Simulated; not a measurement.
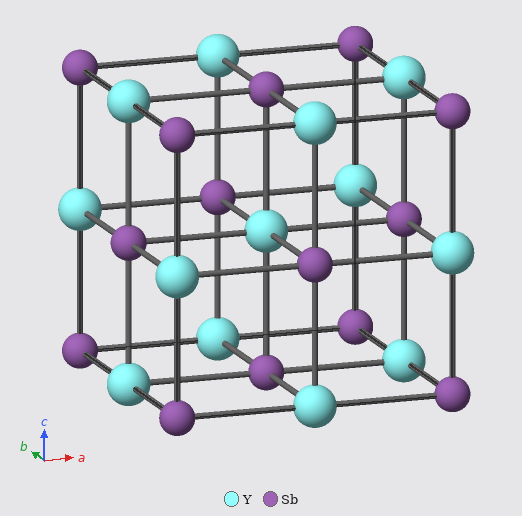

The figure gives a ball-and-stick picture of the atoms, viewed slightly off an axis. One conventional unit cell is framed, with atoms on its boundary repeated. Cell: a = 6.205 Å, b = 6.205 Å, c = 6.205 Å, α = 90.00°, β = 90.00°, γ = 90.00°.

Characterise what is shown.

- Formula: YSb.
- The space group is Fm-3m (No. 225); the lattice is face-centred cubic.
- Prototype: rock salt (NaCl type).
- Counting shared atoms by their share gives 4 Y, 4 Sb, or 8 atoms.
- Each Y atom is coordinated by six Sb in an octahedral arrangement at about 3.1 Å. Each Sb has six Y in an octahedral arrangement at about 3.1 Å.
- The bonds build a three-dimensional framework.

Origin of the cell: a structure as deposited in the Crystallography Open Database. Atoms and cell were optimised with DFT PBE, scalar-relativistic, plane waves, PAW.

Run time: the PBE cell relaxation behind this (2 atoms in its input) took 28 s of wall time on one thread of Arm Neoverse V2, with a peak memory of 0.44 GiB. The host was shared, so the time is rough. The program was a development build.
